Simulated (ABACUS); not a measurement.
## Run report: MgTe, geometry relaxation (part 2 of 2)

Continued. System: MgTe (2 atoms in the cell). Method: Kohn-Sham DFT of a periodic cell, PBE with D2, PseudoDojo NC SR 0.4.1 PBE standard, no spin polarisation (ABACUS 3.10.1); cutoff 1142.88 eV, 6×6×6 k-mesh, fermi-dirac of 0.05 eV. The structure derives from a Materials Project entry. It belongs to a series of runs on one base structure; here: dispersion = D2.

Geometry of the input (Å; fractional positions):
```
0.0000  2.9724  2.9724
2.9724  0.0000  2.9724
2.9724  2.9724  0.0000
Te 0.5000  0.5000  0.5000
Mg 0.0000  0.0000  0.0000
```

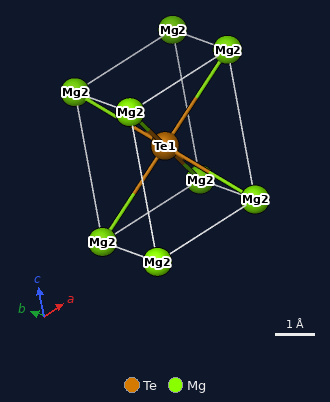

Fig. 1: The geometry at step 1 of the log (ball-and-stick view of the cell of the calculation, seen slightly off an axis; atoms are numbered from 1 in the order of the input).

### Log, continued
```
----------------------------------------------------------
 E_KohnSham     -328.6716362197      -4471.8070235709
 E_Harris       -328.6798243033      -4471.9184281640
 E_Fermi        0.5945390631         8.0891189419
----------------------------------------------------------

 PW ALGORITHM --------------- ION=   1  ELEC=   5--------------------------------

 Density error is 3.01626375972e-07
                          Error Threshold = 1.46606894993e-08
----------------------------------------------------------
     Energy           Rydberg                 eV
----------------------------------------------------------
 E_KohnSham     -328.6716373869      -4471.8070394513
 E_Harris       -328.6683161557      -4471.7618517836
 E_Fermi        0.5944396952         8.0877669720
----------------------------------------------------------

 PW ALGORITHM --------------- ION=   1  ELEC=   6--------------------------------

 Density error is 6.45639156019e-08
                          Error Threshold = 1.16010144604e-09
----------------------------------------------------------
     Energy           Rydberg                 eV
----------------------------------------------------------
 E_KohnSham     -328.6716374515      -4471.8070403305
 E_Harris       -328.6728996810      -4471.8242138442
 E_Fermi        0.5944590121         8.0880297915
----------------------------------------------------------

 PW ALGORITHM --------------- ION=   1  ELEC=   7--------------------------------

 Density error is 3.63915104295e-09
                          Error Threshold = 2.48322752315e-10
----------------------------------------------------------
     Energy           Rydberg                 eV
----------------------------------------------------------
 E_KohnSham     -328.6716374575      -4471.8070404118
 E_KS(sigma->0) -328.6716283525      -4471.8069165325
 E_Harris       -328.6717569081      -4471.8086656215
 E_band         -43.9013488579       -597.3084943526
 E_one_elec     -181.1236223263      -2464.3133060382
 E_Hartree      94.0094181212        1279.0637521131
 E_xc           -65.1821083852       -886.8480816928
 E_Ewald        -176.3326395050      -2399.1286406483
 E_entropy(-TS) -0.0000182099        -0.0002477587
 E_descf        0.0000000000         0.0000000000
 E_vdwD2        -0.0426671522        -0.5805163869
 E_exx          0.0000000000         0.0000000000
 E_Fermi        0.5944589022         8.0880282962
----------------------------------------------------------

 charge density convergence is achieved
 final etot is -4471.8070404 eV
 EFERMI = 8.0880282962 eV

 STATE ENERGY(eV) AND OCCUPATIONS    NSPIN == 1
[... levels at 4 further k points ...]

------------------------------------------------------------------------------------------
 TOTAL-FORCE (eV/Angstrom)
------------------------------------------------------------------------------------------
                       Te1         0.0000000000         0.0000000000         0.0000000000
                       Mg1         0.0000000000         0.0000000000         0.0000000000
------------------------------------------------------------------------------------------

----------------------------------------------------------------
 TOTAL-STRESS (KBAR)
----------------------------------------------------------------
        -0.6231286174         0.0000000000        -0.0000000000
         0.0000000000        -0.6231286174        -0.0000000000
         0.0000000000        -0.0000000000        -0.6231286174
----------------------------------------------------------------
 TOTAL-PRESSURE: -0.623129 KBAR

 Largest gradient in force is 0.000000 eV/A.
 Threshold is 0.010000 eV/A.

 Largest gradient in stress is 0.623129 kbar.
 Threshold is 0.500000 kbar.

 Relaxation is not converged yet!
CARTESIAN COORDINATES ( UNIT =       1.889726124600 Bohr ).
    atom                   x                   y                   z     mag                  vx                  vy                  vz
tauc_Te1            2.9708772498        2.9708772498        2.9708772498  0.0000        0.0000000000        0.0000000000        0.0000000000
tauc_Mg1            0.0000000000        0.0000000000        0.0000000000  0.0000        0.0000000000        0.0000000000        0.0000000000

                          Volume (Bohr^3) = 353.900129
                             Volume (A^3) = 52.442526

 Lattice vectors: (Cartesian coordinate: in unit of a_0)
            +0.000000           +2.970877           +2.970877
            +2.970877           +0.000000           +2.970877
            +2.970877           +2.970877           -0.000000
 Reciprocal vectors: (Cartesian coordinate: in unit of 2 pi/a_0)
            -0.168300           +0.168300           +0.168300
            +0.168300           -0.168300           +0.168300
            +0.168300           +0.168300           -0.168300

 -------------------------------------------
 STEP OF RELAXATION : 2
 -------------------------------------------

[... set-up of the moved cell ...]

 PW ALGORITHM --------------- ION=   2  ELEC=   1--------------------------------
 Notice: Threshold on eigenvalues was too large.
 hsover_error=0.260000 > DRHO=0.000000
 Origin diag ethr = 0.010000
 New diag ethr = 0.000000

 Density error is 0.000000102040
                          Error Threshold = 0.000000000846
----------------------------------------------------------
     Energy           Rydberg                 eV
----------------------------------------------------------
 E_KohnSham     -328.6716379079      -4471.8070465397
 E_Harris       -328.6710398696      -4471.7989098117
 E_Fermi        0.5959614756         8.1084718564
----------------------------------------------------------

 PW ALGORITHM --------------- ION=   2  ELEC=   2--------------------------------

 Density error is 0.000000005785
                          Error Threshold = 0.000000000392
----------------------------------------------------------
     Energy           Rydberg                 eV
----------------------------------------------------------
 E_KohnSham     -328.6716379231      -4471.8070467474
 E_KS(sigma->0) -328.6716289021      -4471.8069240099
 E_Harris       -328.6709592418      -4471.7978128146
 E_band         -43.8669817959       -596.8409064861
 E_one_elec     -180.9777729135      -2462.3289229736
 E_Hartree      93.9550770782        1278.3244042926
 E_xc           -65.1834883072       -886.8668564939
 E_Ewald        -176.4227366936      -2400.3544757866
 E_entropy(-TS) -0.0000180421        -0.0002454750
 E_descf        0.0000000000         0.0000000000
 E_vdwD2        -0.0426990450        -0.5809503109
 E_exx          0.0000000000         0.0000000000
 E_Fermi        0.5959560379         8.1083978726
----------------------------------------------------------

 charge density convergence is achieved
 final etot is -4471.80704674742 eV
 EFERMI = 8.10839787261 eV

 STATE ENERGY(eV) AND OCCUPATIONS    NSPIN == 1
 1/4 kpoint (Cartesian) = 0.00000 0.00000 0.00000 (4645 pws)
       1     -68.287308       0.009259
       2     -35.037097       0.009259
       3     -35.037097       0.009259
       4     -35.037097       0.009259
       5     -27.907871       0.009259
       6     -27.907871       0.009259
       7     -27.897596       0.009259
       8     -27.897596       0.009259
       9     -27.897596       0.009259
      10      -3.563160       0.009259
      11       7.873817       0.009175
      12       7.873817       0.009175
      13       7.873817       0.009175
      14      10.066186       0.000000
      15      13.920972       0.000000
      16      13.920972       0.000000
      17      13.920972       0.000000

 2/4 kpoint (Cartesian) = 0.02805 0.02805 0.02805 (4630 pws)
       1     -68.287300       0.074074
       2     -35.037348       0.074074
       3     -35.037169       0.074074
       4     -35.037169       0.074074
       5     -27.907756       0.074074
       6     -27.907756       0.074074
       7     -27.897406       0.074074
       8     -27.897217       0.074074
       9     -27.897217       0.074074
      10      -3.336609       0.074074
      11       6.065042       0.074074
      12       7.723627       0.074040
      13       7.723627       0.074040
      14      11.210165       0.000000
      15      13.859102       0.000000
      16      13.903941       0.000000
      17      13.903941       0.000000

 3/4 kpoint (Cartesian) = 0.05610 0.05610 0.05610 (4609 pws)
       1     -68.287286       0.074074
       2     -35.037857       0.074074
       3     -35.037317       0.074074
       4     -35.037317       0.074074
       5     -27.907565       0.074074
       6     -27.907565       0.074074
       7     -27.897028       0.074074
       8     -27.896422       0.074074
       9     -27.896422       0.074074
      10      -2.783217       0.074074
      11       3.942191       0.074074
      12       7.472632       0.074074
      13       7.472632       0.074074
      14      11.209842       0.000000
      15      12.762672       0.000000
      16      12.762672       0.000000
      17      14.356148       0.000000

 4/4 kpoint (Cartesian) = 0.08415 0.08415 0.08415 (4584 pws)
       1     -68.287279       0.037037
       2     -35.038108       0.037037
       3     -35.037392       0.037037
       4     -35.037392       0.037037
       5     -27.907487       0.037037
       6     -27.907487       0.037037
       7     -27.896834       0.037037
       8     -27.896006       0.037037
       9     -27.896006       0.037037
      10      -2.423084       0.037037
      11       3.021099       0.037037
      12       7.365528       0.037037
      13       7.365528       0.037037
      14      11.060630       0.000000
      15      12.334244       0.000000
      16      12.334244       0.000000
      17      14.028353       0.000000

------------------------------------------------------------------------------------------
 TOTAL-FORCE (eV/Angstrom)
------------------------------------------------------------------------------------------
                       Te1         0.0000000000         0.0000000000         0.0000000000
                       Mg1         0.0000000000         0.0000000000         0.0000000000
------------------------------------------------------------------------------------------

----------------------------------------------------------------
 TOTAL-STRESS (KBAR)
----------------------------------------------------------------
         0.3041365003         0.0000000000         0.0000000000
         0.0000000000         0.3041365003        -0.0000000000
         0.0000000000        -0.0000000000         0.3041365003
----------------------------------------------------------------
 TOTAL-PRESSURE: 0.304137 KBAR

 Largest gradient in force is 0.000000 eV/A.
 Threshold is 0.010000 eV/A.

 Largest gradient in stress is 0.304137 kbar.
 Threshold is 0.500000 kbar.

 Relaxation is converged!

 --------------------------------------------
 !FINAL_ETOT_IS -4471.8070467474217367 eV
 --------------------------------------------
```

### Standard output
```
ABACUS v3.10.1

               Atomic-orbital Based Ab-initio Computation at UStc

%%%%%%%%%%%%%%%%%%%%%%%%%%%%%%%%%%%%%%%%%%%%%%%%%%%%%%%%%%%%%%%%%%%%%%%%%%%%%%%%%%%%%%%%%%%%%%%%%%%%%%%%%
 Warning: the number of valence electrons in pseudopotential > 6 for Te: [Kr] 4d10 5s2 5p4
 Warning: the number of valence electrons in pseudopotential > 2 for Mg: [Ne] 3s2
 Pseudopotentials with additional electrons can yield (more) accurate outcomes, but may be less efficient.
 If you're confident that your chosen pseudopotential is appropriate, you can safely ignore this warning.
%%%%%%%%%%%%%%%%%%%%%%%%%%%%%%%%%%%%%%%%%%%%%%%%%%%%%%%%%%%%%%%%%%%%%%%%%%%%%%%%%%%%%%%%%%%%%%%%%%%%%%%%%

 UNIFORM GRID DIM        : 48 * 48 * 48
 UNIFORM GRID DIM(BIG)   : 48 * 48 * 48
 ---------------------------------------------------------
 Cell relaxation calculations
 ---------------------------------------------------------
 SPIN    KPOINTS         PROCESSORS  THREADS
 1       16              4           4
 ---------------------------------------------------------
 Use plane wave basis
 ---------------------------------------------------------
 ELEMENT NATOM       XC
 Te      1
 Mg      1
 ---------------------------------------------------------
 Initial plane wave basis and FFT box
 ---------------------------------------------------------
 -------------------------------------------
 STEP OF RELAXATION : 1
 -------------------------------------------
 START CHARGE      : atomic
 ITER       ETOT/eV          EDIFF/eV         DRHO
 DA1     -4.47171455e+03   0.00000000e+00   5.0079e-02
 DA2     -4.47180480e+03  -9.02479833e-02   2.0054e-03
 DA3     -4.47180672e+03  -1.91777219e-03   1.8007e-04
 DA4     -4.47180702e+03  -3.03748971e-04   3.8118e-06
 DA5     -4.47180704e+03  -1.58804357e-05   3.0163e-07
 DA6     -4.47180704e+03  -8.79234959e-07   6.4564e-08
 DA7     -4.47180704e+03  -8.12752431e-08   3.6392e-09
----------------------------------------------------------------
 TOTAL-STRESS (KBAR)
----------------------------------------------------------------
        -0.6231286174         0.0000000000        -0.0000000000
         0.0000000000        -0.6231286174        -0.0000000000
         0.0000000000        -0.0000000000        -0.6231286174
----------------------------------------------------------------
 TOTAL-PRESSURE: -0.623129 KBAR

 ETOT DIFF (eV)       : 0.000000
 LARGEST GRAD (eV/A)  : 0.000000
 -------------------------------------------
 STEP OF RELAXATION : 2
 -------------------------------------------
 ITER       ETOT/eV          EDIFF/eV         DRHO
 DA1     -4.47180705e+03   0.00000000e+00   1.0204e-07
 DA2     -4.47180705e+03  -2.07711305e-07   5.7850e-09
----------------------------------------------------------------
 TOTAL-STRESS (KBAR)
----------------------------------------------------------------
         0.3041365003         0.0000000000         0.0000000000
         0.0000000000         0.3041365003        -0.0000000000
         0.0000000000        -0.0000000000         0.3041365003
----------------------------------------------------------------
 TOTAL-PRESSURE: 0.304137 KBAR

 ETOT DIFF (eV)       : -0.000006
 LARGEST GRAD (eV/A)  : 0.000000
```

### Trajectory as extended XYZ (Å, eV, eV/Å), 2 frames, from step=0 to step=1
```
2
Lattice="0.0000 2.9724 2.9724 2.9724 0.0000 2.9724 2.9724 2.9724 0.0000" Properties=species:S:1:pos:R:3:forces:R:3 step=0 energy=-4471.80704 pressure_GPa=-0.06
Te    2.9724    2.9724    2.9724    0.0000   0.0000   0.0000
Mg    0.0000    0.0000    0.0000    0.0000   0.0000   0.0000
2
Lattice="0.0000 2.9709 2.9709 2.9709 0.0000 2.9709 2.9709 2.9709 -0.0000" Properties=species:S:1:pos:R:3:forces:R:3 step=1 energy=-4471.80705 pressure_GPa=0.03
Te    2.9709    2.9709    2.9709    0.0000   0.0000   0.0000
Mg    0.0000    0.0000    0.0000    0.0000   0.0000   0.0000
```

### Key numbers

- outcome: converged
- space group (tolerance 0.01 Å): Fm-3m (225)
- electrons treated: 26
- free energy: −4471.8070 eV
- dispersion energy: −0.5810 eV
- Fermi energy: 8.108 eV
- gap on the k-point mesh: 0.44 eV
- pressure: 0.03 GPa
- final volume: 52.44 Å³
- largest force (length of the vector) at the end: under 0.001 eV/Å
- final cell: a = 4.201 Å, b = 4.201 Å, c = 4.201 Å, α = 60.00°, β = 60.00°, γ = 60.00°

Hardware used: 4 MPI ranks of Intel Xeon at 2.6 GHz (Ice Lake). The host was shared with other jobs.
